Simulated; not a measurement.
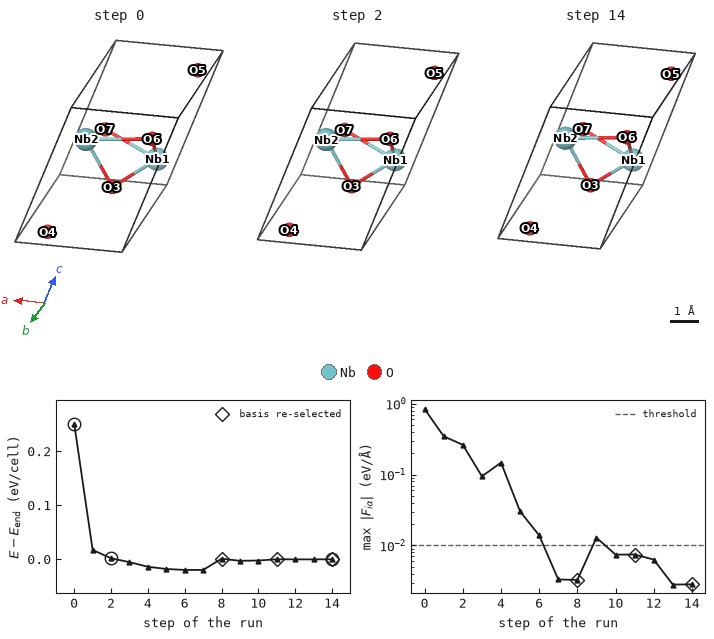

Frames of a relaxation of a crystal of Nb$_{2}$O$_{5}$ (set up in C2), marked on the history of the run. The picture is a ball-and-stick view of the cell of the calculation, seen from a free direction.

The run lets cell and atoms move.

Method: Kohn-Sham DFT of a periodic cell, PBEsol with D4, built-in PAW.

The input:
```yaml
crystal:
  lattice:
    - [3.091102, -2.626306, 0.0]
    - [3.091102, 2.626306, 0.0]
    - [-2.800159, 0.0, 5.130743]
  atoms:
    - { symbol: Nb, position: [0.150302, 0.229092, 0.295059] }
    - { symbol: Nb, position: [0.770908, 0.849698, 0.704941] }
    - { symbol: O, position: [0.362684, 0.791066, 0.353734] }
    - { symbol: O, position: [0.762114, 0.88408, 0.036049] }
    - { symbol: O, position: [0.11592, 0.237886, 0.963951] }
    - { symbol: O, position: [0.208934, 0.637316, 0.646266] }
    - { symbol: O, position: [0.71714, 0.28286, 0.5] }
hamiltonian:
  xc: pbesol
  pseudopotentials: { kind: paw }
  dispersion: d4
kpoints:
  mp_grid: { grid: [7, 7, 5] }
scf:
  occupations: { method: fermi_dirac, width: 0.05 }
output:
  forces: true
  stress: true
  eigenvalues: true
relax:
  f_tol: 0.01
  max_steps: 40
  cell: { stress_tol: 0.05 }
```

Run as
```bash
dft run input.yaml --threads 4 --pin off --max-ram 11264MiB --backend cpu --events-out ev --progress --plain --runs-dir out
```

Describe the path.

After 11 accepted moves (14 points after the start) the energy has fallen by 0.251 eV per cell of the calculation. Largest force component: 0.84 eV/Å at the start, 0.0028 eV/Å at the end. Pressure: −13.27 GPa at the start and 0.00 GPa at the end. At 3 points the geometry stayed and the basis and grid were re-selected for the new cell (energy shift of 20.8 meV per cell of the calculation at most each time). The largest moves relative to the cell, 0.056 Å, are those of O4 and O5. O5 goes along [−1 1 −1]. By element the largest moves are O 0.056 Å, Nb 0.035 Å. The drawn cell changes as follows: a = b 4.056 → 3.877 Å (−4.4 %), c 5.845 → 5.716 Å (−2.2 %), α 111.4° → 110.3°, β 111.4° → 110.3°, γ 80.7° → 81.0°; the volume changes by −9.3 %. Near-neighbour distances that change, for instance: Nb1–O3 2.430 → 2.264 Å, Nb1–O7 2.407 → 2.295 Å, Nb1–O4 2.038 → 1.988 Å, Nb1–Nb2 3.106 → 3.057 Å. Bond angles that change, for instance: Nb1–O7–Nb2 115.8° → 119.3°, Nb1–O7–Nb1 124.5° → 121.6°, Nb1–O3–Nb2 115.3° → 112.4°. The space group stays C2 (No. 5). The run took 73 s on 4 threads of Arm Neoverse V2, with other jobs on the host, peak memory 0.38 GiB. Energy changes below include the shifts from bases selected anew. From step 0 to 2: O atoms move most (0.02 Å), volume −7.1 %, energy −0.249 eV per cell of the calculation. From step 2 to 14: O atoms move most (0.04 Å), volume −2.4 %, energy −1.8 meV per cell of the calculation.
